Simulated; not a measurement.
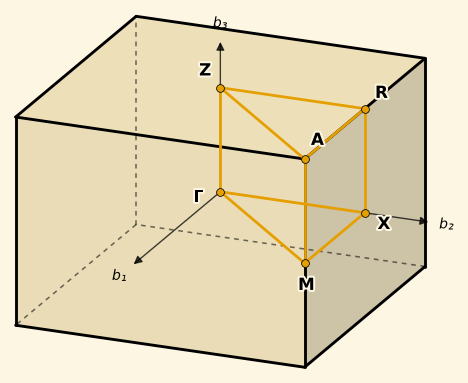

The figure shows the first Brillouin zone with its special points and a band path. Crystal: AlGaN₂, the input geometry of an electronic-structure calculation (not necessarily at equilibrium); the starting structure was generated, so it need not be a known form of this composition. The drawing is computed from the coordinates (standard cell, symmetry found to 0.002 Å).

Labels and path follow the convention of Hinuma et al. (2017), as computed by seekpath; the arrows show the directions of the reciprocal primitive vectors b₁, b₂, b₃.

**Name the Bravais lattice of the crystal.**

A primitive tetragonal lattice (tP; extended symbol tP1). The zone is a parallelepiped in its combinatorial type: 6 faces (6 with 4 edges), 12 edges, 8 vertices.

**Write the standard path through the labelled points.**

Γ–X–M–Γ–Z–R–A–Z | X–R | M–A

The PBE single point behind this (4 atoms in its input) took 0.49 s on 4 threads (processor not recorded). Launch command: `dft run input.yaml --threads 4 --pin off --max-ram 3686MiB --backend cpu --events-out ev --progress --plain --runs-dir out`. The program was a development build.
